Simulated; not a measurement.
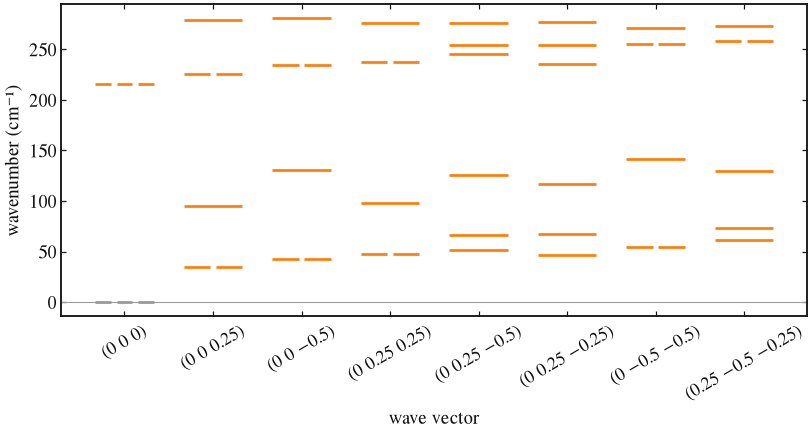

Plotted: phonon frequencies at several wave vectors (in fractions of the reciprocal vectors of the given cell) for CdS, space group F-43m (No. 216). Imaginary frequencies are drawn as negative.

Structure:
```xyz
2
Lattice="0.0000 2.9633 2.9633 2.9633 0.0000 2.9633 2.9633 2.9633 0.0000" Properties=species:S:1:pos:R:3 pbc="T T T"
Cd    0.0000    0.0000    0.0000
S     1.4817    1.4817    1.4817
```

How it was computed, with an electronic-structure code: harmonic phonon frequencies at the irreducible points of a q mesh with atoms at rest in the given cell, q in fractions of the reciprocal cell vectors, no long-range term at q = 0, imaginary frequencies are negative, the first points where there are many; plane waves with PAW datasets. Level: PBE, no spin polarisation.

wave cutoff 420 eV; k mesh 8×8×8; occupations fixed; pressure 0 GPa; phonon method linear response; q mesh 4×4×4.

### Are there unstable modes?

No frequency is imaginary, so the structure is stable to these displacements at the wave vectors computed.

### What is the highest frequency?

The highest mode among the wave vectors computed lies at 280.8 cm⁻¹, at (0 0 −0.5) (at the zone centre itself the field of polar modes is left out).

Keep in mind: response not fully shown to be converged on the k mesh.

Cost: the PBE phonon run behind this needed 5.4 min of wall time on one thread of Intel Xeon Platinum 8488C (Sapphire Rapids), with a peak memory of 1.2 GiB. Command: `dft run input.yaml --threads 1 --pin off --max-ram 2560MiB --backend cpu --events-out ev --progress --plain --runs-dir out`. The host was shared, so the time is rough. The program was a development build.
